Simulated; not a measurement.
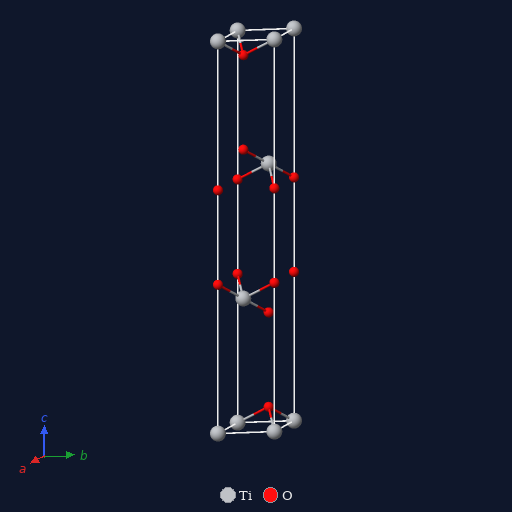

System: TiO₂, space group R-3m (No. 166). The picture shows the conventional cell.

Structure:
```xyz
3
Lattice="1.4973 0.8645 6.9815 -1.4973 0.8645 6.9815 0.0000 -1.7290 6.9815" Properties=species:S:1:pos:R:3 pbc="T T T"
Ti    0.0000    0.0000    0.0000
O     0.0000    0.0000    7.9492
O     0.0000    0.0000   12.9955
```

Calculation: plane-wave DFT, no spin polarisation; energies at scaled volumes of the given cell, shape and fractions fixed, counted from the fit's minimum, third-order Birch-Murnaghan fit. Level: r2SCAN.

```csv
setting,value
k mesh,10×10×10
occupations,Fermi–Dirac
smearing width,0.05 eV
potentials,built-in PAW
wave cutoff,500 eV
density cutoff,2000 eV
```

What does the calculation give for the energy against volume? The volume takes the values 16.99, 17.35, 17.71, 18.07, 18.44, 18.80, 19.16 Å³/atom.

A third-order Birch–Murnaghan fit gives V0 = 17.62 Å³/atom, B0 = 140 GPa and B′ = 4.2. The energy is 10.37 meV/atom at volume 16.99 Å³/atom and 50.73 meV/atom at 19.16 Å³/atom; the lowest computed point is at volume 17.71 Å³/atom (0.22 meV/atom).

| volume (Å³/atom) | energy (meV/atom) |
| --- | --- |
| 16.99 | 10.37 |
| 17.35 | 1.80 |
| 17.71 | 0.22 |
| 18.07 | 4.94 |
| 18.44 | 15.31 |
| 18.80 | 30.74 |
| 19.16 | 50.73 |

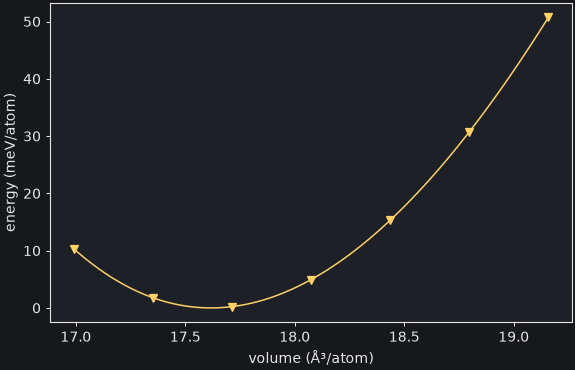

Caveats: the atomic fractions, and in a volume scan the shape, are frozen while scaling, which makes layered, chain and framework solids too stiff.

Time and hardware: a run of the r2SCAN equation of state behind this (3 atoms in its input) took 79 s of wall time on one thread of Intel Xeon at 2.3 GHz. The host was shared, so the time is rough. The program was a development build.
